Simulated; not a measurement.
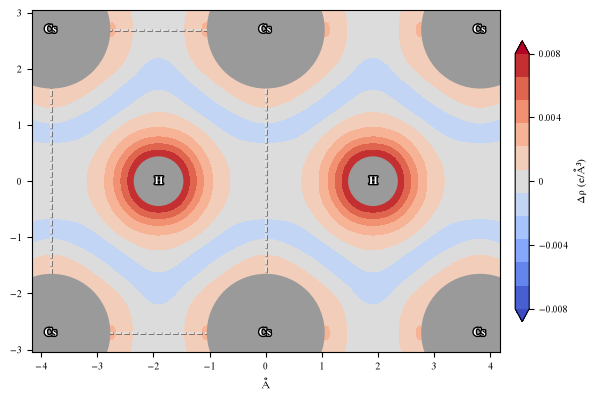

CsH: difference of two self-consistent densities at the same geometry, ρ(r2SCAN) − ρ(PBE), on the (101̄) plane of the conventional cell. Grey discs cover the cores, where the PAW densities can't be compared. Cores are masked to 1.0 Å (Cs) and 0.4 Å (H).

Space group Pm-3m. The cell comes from a database of computed structures, not from a measurement.

Both runs: unnamed code, scalar-relativistic, plane waves and PAW, same cutoff, k-points and PAW files (made with PBE).

> How does the change of level move the electrons?

Against PBE, and outside the masked cores, the largest gain lies at the edge of the masked core of H, and the largest loss, 0.001 e/Å³, lies 1.6 Å from a hydrogen nucleus and 1.7 Å from a caesium one.
Bader charges are Cs +0.73 and H −0.73 e with PBE and Cs +0.76 and H −0.76 e with r2SCAN.
At this volume the pressure is 0 GPa with PBE and 0 GPa with r2SCAN.
The gap on the mesh is 2.67 eV with PBE and 3.18 eV with r2SCAN.

Time and hardware: of two timed runs behind this (inputs of 2 atoms), the shorter needed 16 s of wall time and the longer 19 s, on one thread of Arm Neoverse N1. The hosts were shared, and the program was a development build.
